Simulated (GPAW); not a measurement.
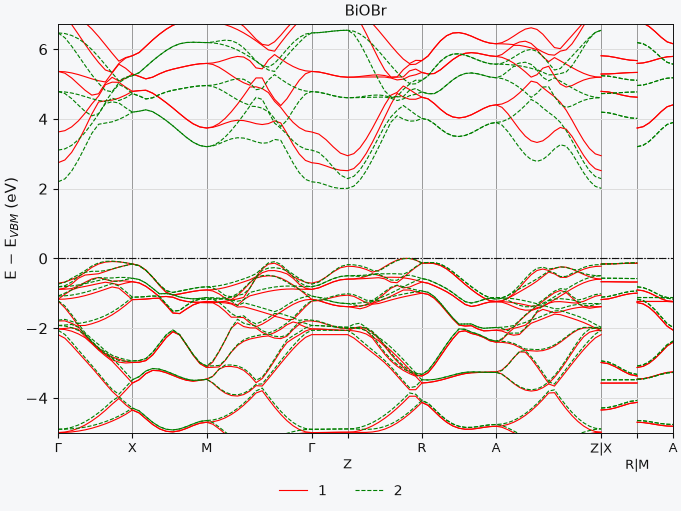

Band structures of BiOBr, space group P4/nmm, 6 atoms in the cell (a = 3.916 Å, c = 8.077 Å (tetragonal axes)), by two methods on the same cell. Each is counted from its own valence-band top.

Which curve is which? The methods: r2SCAN, LDA.

1 is r2SCAN; 2 is LDA. r2SCAN gives a gap of 2.52 eV along the path and LDA gives a gap of 2.01 eV along the path.

Settings. r2SCAN: GPAW PAW data sets (gpaw-data 1.2.1), no spin polarisation, no spin-orbit coupling, 5×5×3 k mesh, 800 eV cutoff, Fermi-Dirac smearing of 0.05 eV (GPAW 26.7.0). LDA: PAW data sets generated in the run's folder for this functional, no spin polarisation, no spin-orbit coupling, 4×4×2 k mesh, 800 eV cutoff, Fermi-Dirac smearing of 0.05 eV (GPAW 26.7.0).

Spin-orbit coupling is left out, which matters for Bi and Br. LDA: the k mesh is coarse. r2SCAN: the PAW data sets were made with another functional.

Time and hardware: of two timed runs behind this (inputs of 6 atoms), the shorter needed 6.2 min of wall time and the longer 14 min, on one thread of Intel Xeon 6975P-C (Granite Rapids) or Intel Xeon at 2.8 GHz (Skylake/Cascade Lake). The hosts were shared with other jobs, which can slow a run.
